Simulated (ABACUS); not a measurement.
**Energy of O along an even scaling of the cell**

System: O (2 atoms in the cell).
Method: Kohn-Sham DFT of a periodic cell, PBE, PseudoDojo NC SR 0.4.1 PBE standard, no spin polarisation (ABACUS 3.10.1).

The 7 runs differ only in the geometry, by an even scaling of the cell at fixed fractional positions. The structure derives from a Materials Project entry.

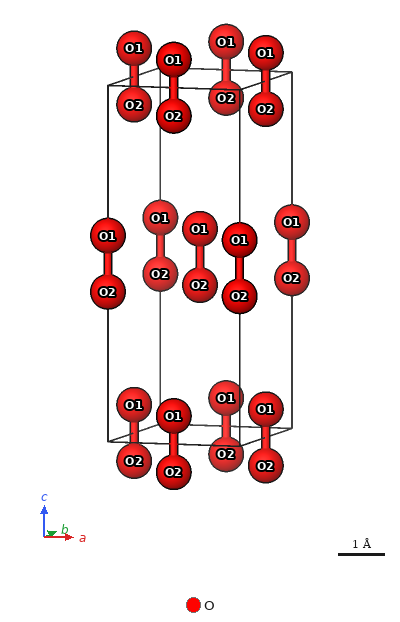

Figure 1. The structure of run 4 (ball-and-stick view of the cell 4 times as large as that of the calculation, set on its symmetry axes, seen slightly off an axis; atoms are numbered from 1 in the order of the input).

**The input of run 4**
```
INPUT_PARAMETERS
suffix              O
calculation         scf
basis_type          lcao
pseudo_dir          ./
orbital_dir         ./
symmetry            1
dft_functional      pbe
ecutwfc             100
pseudo_rcut         10
nspin               1
nbands              10
ks_solver           genelpa
smearing_method     fd
smearing_sigma      0.00367493
scf_thr             1e-07
scf_nmax            100
mixing_type         broyden
mixing_beta         0.7
cal_force           1
cal_stress          1
out_mul             1
```

**File STRU of run 4**
```
ATOMIC_SPECIES
O 15.9990 O.upf

NUMERICAL_ORBITAL
O_confined-atom_6au_2s2p1d.orb

LATTICE_CONSTANT
1.8897261246

LATTICE_VECTORS
0.0000000000 1.8898850000 3.8988370000
1.5017730000 0.0000000000 3.8988370000
1.5017730000 1.8898850000 0.0000000000

ATOMIC_POSITIONS
Direct

O
0.0
2
0.5789020000 0.5789020000 0.4210980000 1 1 1
0.4210980000 0.4210980000 0.5789020000 1 1 1
```

**File KPT of run 4**
```
K_POINTS
0
Gamma
12 12 12 0 0 0
```

Command:
```bash
OMP_NUM_THREADS=1 mpirun -np 4 abacus > log
```

Lattice vectors (Å) and fractional positions of run 4:
```
   0.000000    1.889885    3.898837
   1.501773    0.000000    3.898837
   1.501773    1.889885    0.000000
O   0.578902  0.578902  0.421098
O   0.421098  0.421098  0.578902
```

Run 2 differs from it as follows:
```diff
-0.0000000000 1.8898850000 3.8988370000
-1.5017730000 0.0000000000 3.8988370000
-1.5017730000 1.8898850000 0.0000000000
+0.0000000000 1.8643428824 3.8461435541
+1.4814762822 0.0000000000 3.8461435541
+1.4814762822 1.8643428824 0.0000000000
```

**Results, with one run withheld**

```csv
run,volume per atom (Å³),"free energy per atom, from the lowest run given (meV)",pressure (GPa)
1,10.402,29.91,10.72
2,10.623,?,?
3,10.844,8.11,5.25
4,11.066,2.52,2.90
5,11.287,0.00,0.78
6,11.508,0.27,−1.14
7,11.730,3.07,−2.88
```

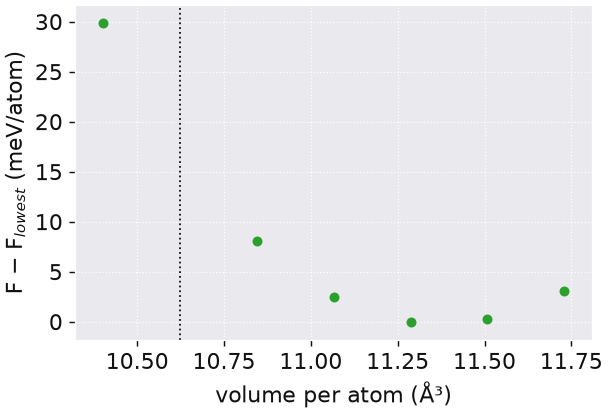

Figure 2. Free energy per atom of the runs given; the dotted line marks run 2.

What should run 2 give?

A cubic polynomial in V^(−2/3) (the Birch–Murnaghan form), fitted to the 6 runs given, misses them by at most 0.01 meV per atom. With x = V^(−2/3) − 0.20066 Å⁻², it reads F = 1.5478 + 1195.2 x + 2.0413e+05 x² + 1.3627e+05 x³ (meV per atom). At run 2 it gives 17.12 meV per atom, and the run itself gives 17.12. The slope of the fit gives a pressure −dF/dV of 7.85 GPa there, and the run prints 7.84 GPa. The fit has its minimum at 11.374 Å³ per atom, where V d²F/dV² gives 99.3 GPa. Cell shape and fractional positions are held, so this is the stiffness under even scaling; the relaxed bulk modulus wasn't computed and can be far lower in a crystal of layers, chains or molecules like this one.

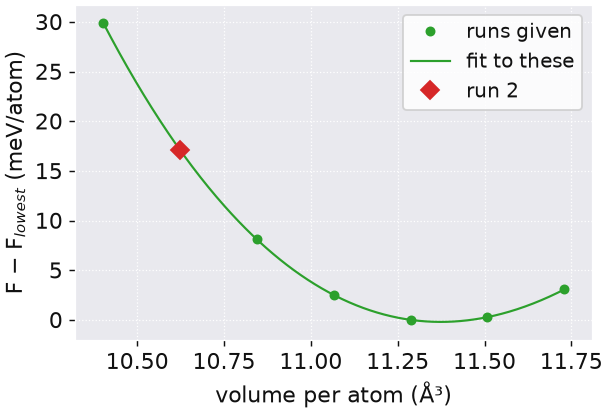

Figure 3. The fit and the withheld run.

**Some lines of the output (run 2)**
```
[...]
                             Volume (A^3) = 21.2459
 E_Fermi        0.2022325560         2.7515150821
 E_Fermi        0.2204357069         2.9991816565
 E_Fermi        0.2238337586         3.0454145220
 E_Fermi        0.2248915969         3.0598071507
 E_Fermi        0.2249564999         3.0606902010
 E_Fermi        0.2249614963         3.0607581803
 E_Fermi        0.2249622422         3.0607683287
 E_KS(sigma->0) -65.7727716153       -894.8844672204
 E_Fermi        0.2249625805         3.0607729310
 final etot is -894.88856208 eV
 EFERMI = 3.060772931 eV
 TOTAL-PRESSURE: 78.423253 KBAR
 !FINAL_ETOT_IS -894.8885620831364349 eV
```

Notes: Points of doubt noted for this run: home made orbitals.

Wall-clock times with 2 atoms in the input: PBE equation of state (6 runs), 3.6 to 4.1 s each; PBE single point, 4.7 s. They ran on 4 MPI ranks of AMD EPYC 9B14 (Zen 4). This isn't a like-for-like benchmark. The hosts were shared with other jobs.
